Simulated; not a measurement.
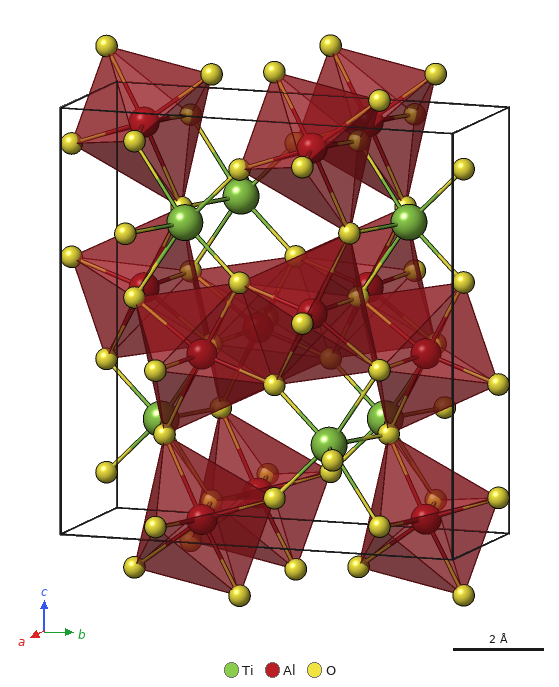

Crystal structure, polyhedral style, seen slightly off an axis. The edges of the conventional unit cell are marked. Some atoms of the next cells are drawn as well.

TiAl2O5, space group Cmcm (No. 63), a = 3.592 Å, b = 9.346 Å, c = 9.670 Å, α = 90.00°, β = 90.00°, γ = 90.00°. The cell started as a structure listed in the Materials Project. Earlier steps of the study, as a rule a relaxation of our own, may have changed the cell and positions, so they can lie some per cent off the listed ones. The program was used for an electronic-structure calculation on it.

This one geometry was computed with an electronic-structure code (DFT, plane waves, PAW) at four levels of theory: PBE0, PBE, r2SCAN and HSE06. It was relaxed beforehand with r2SCAN.

Which level gives the highest pressure at this volume, and what does that say about its equilibrium volume?

Answer. Highest: PBE (5.8 GPa), which points to the largest equilibrium volume. Lowest, with the smallest volume: PBE0 (-1.5 GPa) and HSE06 (-1.5 GPa). Levels within 0.5 GPa of each other can't be told apart.

How does the band gap change with the level of theory?

Answer. PBE: a gap of 3.07 eV, indirect; r2SCAN: a gap of 3.47 eV, indirect; HSE06: a gap of 4.75 eV, indirect; PBE0: a gap of 5.52 eV, indirect.

Collect the results in a table.

Answer.
| level | cutoff (eV) | k-mesh of the run's cell | gap (eV) | pressure (GPa) |
| --- | --- | --- | --- | --- |
| PBE0 | 420 | 4×4×2 | 5.52 | -1.5 |
| PBE | 420 | 8×8×4 | 3.07 | 5.8 |
| r2SCAN | 500 | 8×8×4 | 3.47 | 0.0 |
| HSE06 | 420 | 4×4×2 | 4.75 | -1.5 |

Gaps are taken on the k-mesh, the band path or extra points of each run.

Wall times with 16 atoms in the input: r2SCAN single point, 10 s; PBE band structure, 23 s; HSE06 single point, 70 s; PBE0 single point, 83 s. They ran on one NVIDIA H100 GPU, with 2 threads of AMD EPYC 7R13 (Zen 3). This isn't a like-for-like benchmark. The hosts were shared, and the program was a development build.
